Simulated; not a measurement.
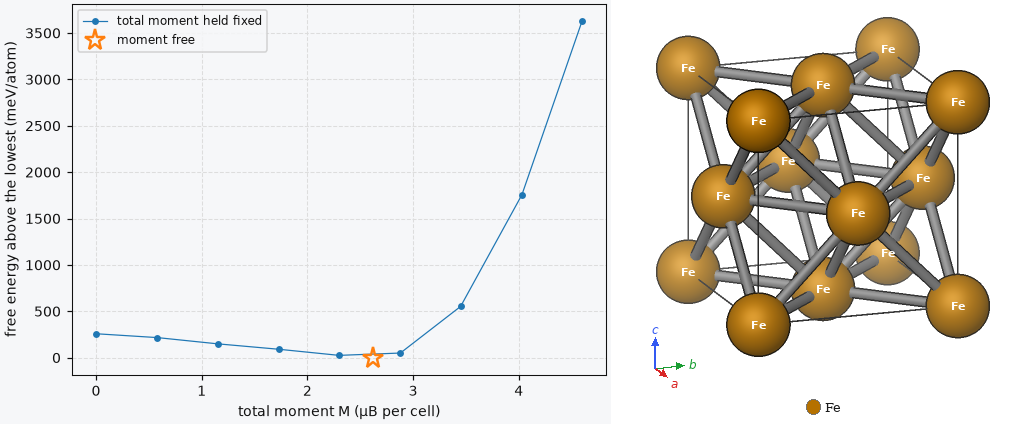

Beside the plot: the structure in its conventional cell.

Fixed-spin-moment scan.
System: Fe (Fm-3m, 1 atom in the cell).
Method: DFT, PBE, PAW, plane waves, scalar-relativistic; cutoff 420 eV, 12×12×12 k-mesh, Fermi–Dirac smearing of 0.1 eV, collinear spins.

Which total moment is preferred in this cell?

Among the held moments the energy is lowest at M = 2.3 μB. The best free run ends at M = 2.6 μB, at or below every held value. Antiparallel orders weren't tried, and these are the states found from these starts; lower ones may exist.

How far does the point at M = 0 lie above the minimum?

About 260 meV/atom. That run is non-magnetic, so this is the energy of forming the moments.

Run times: 11 timed runs behind this took 0.55 to 2.3 s of wall time each (median 0.88 s), on 2 threads (processor not recorded). The program was a development build.
